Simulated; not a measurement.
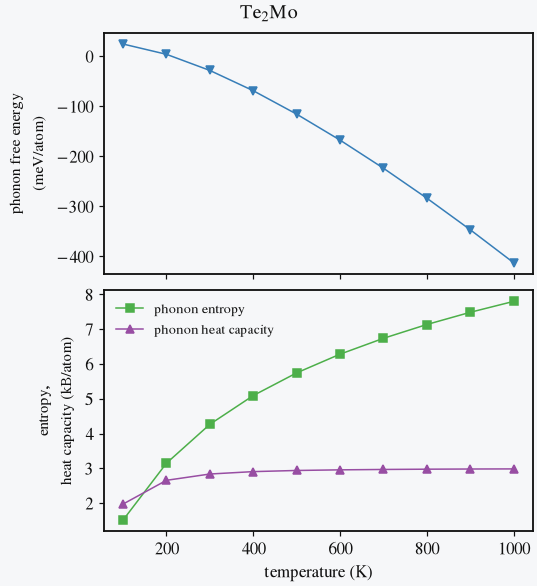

The plot gives the computed phonon free energy, phonon entropy and phonon heat capacity against temperature for Te₂Mo, space group P6_3/mmc (No. 194).

Starting cell:
```
CELL_PARAMETERS angstrom
3.49404 0.00000 0.00000
-1.74702 3.02592 0.00000
0.00000 0.00000 14.00622
ATOMIC_POSITIONS crystal
Te 0.33333 0.66667 0.62111
Te 0.66667 0.33333 0.12111
Te 0.33333 0.66667 0.87889
Te 0.66667 0.33333 0.37889
Mo 0.33333 0.66667 0.25000
Mo 0.66667 0.33333 0.75000
```

Calculation: plane-wave density functional theory, PAW datasets, Gaussian smearing 0.05 eV: harmonic lattice thermodynamics at fixed volume from displacements in the supercell given; kB is Boltzmann's constant. Level: PBEsol, collinear spin. The state reached is without moments.

| setting | value |
| --- | --- |
| PAW set | soft_2 |
| wave cutoff | 420 eV |
| symmetry use | detected |
| k mesh of unit cell | 8×8×2 |
| supercell | (2, 2, 1) |

Give the values behind the plot as a table.

| temperature (K) | phonon free energy (meV/atom) | phonon entropy (kB/atom) | phonon heat capacity (kB/atom) |
| --- | --- | --- | --- |
| 100 | 24 | 1.513 | 1.973 |
| 200 | 4 | 3.148 | 2.656 |
| 300 | −28 | 4.266 | 2.837 |
| 400 | −69 | 5.093 | 2.906 |
| 500 | −116 | 5.745 | 2.939 |
| 600 | −168 | 6.283 | 2.957 |
| 700 | −224 | 6.739 | 2.968 |
| 800 | −284 | 7.136 | 2.976 |
| 900 | −347 | 7.487 | 2.981 |
| 1000 | −412 | 7.801 | 2.984 |

Cost: the PBEsol phonon run behind this took 2.6 min of wall time on 4 threads of Arm Neoverse V2, with a peak memory of 4.9 GiB. The command was `dft run input.yaml --threads 4 --pin off --max-ram 7168MiB --backend cpu --events-out ev --progress --plain --runs-dir out`. The host was shared, so the time is rough. The program was a development build.
